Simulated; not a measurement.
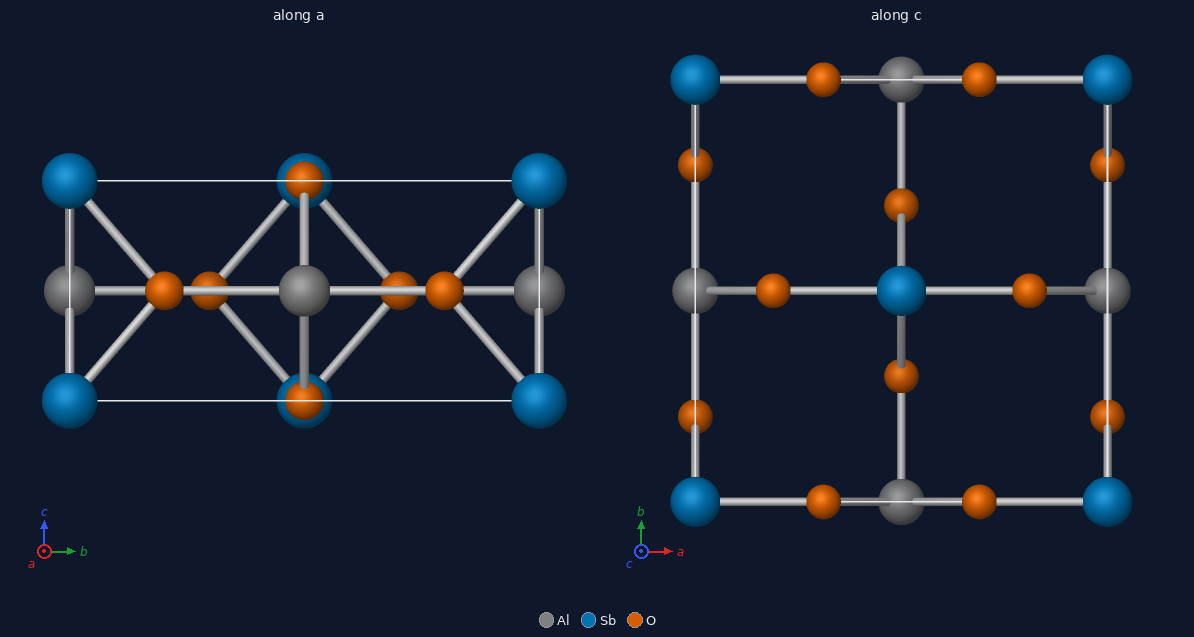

An orthographic ball-and-stick view of the structure, along the a axis and along the c axis. The outline marks the conventional unit cell.

AlSbO4, space group Cmmm (No. 65), a = 6.29 Å, b = 6.44 Å, c = 3.01 Å, α = 90.00°, β = 90.00°, γ = 90.00°.

Calculation details: unnamed code, DFT PBE, scalar-relativistic, plane waves, PAW; a basis cut at 420 eV, k-points about 0.23 Å⁻¹ apart, Gaussian smearing of 0.02 eV, no spin polarisation.

**Is it conducting or gapped at this level?**

A semiconductor at this level, with a gap of 2.02 eV on the k-mesh (the true edges may lie between mesh points, so the gap can be somewhat smaller).

**What pressure does the calculation give for this cell?**

The computed pressure is 8.9 GPa (compressed: it would expand). The stress isn't hydrostatic: its largest component is 9.9 GPa in size.

The structure comes from a structure listed in the Materials Project. Earlier steps of the study may have refined or changed the cell and positions. It went into a calculation with the program.

At this level of theory the cell isn't at rest (compressed, at 9 GPa), so its distances can differ from those at equilibrium, the more so the softer the solid.

Time and hardware: the PBE single point behind this (6 atoms in its input) took 9.9 s of wall time on one thread of Arm Neoverse V2. The command was `dft run input.yaml --threads 1 --pin off --max-ram 2560MiB --backend cpu --events-out ev --progress --plain --runs-dir out`. The host was shared, and the program was a development build.
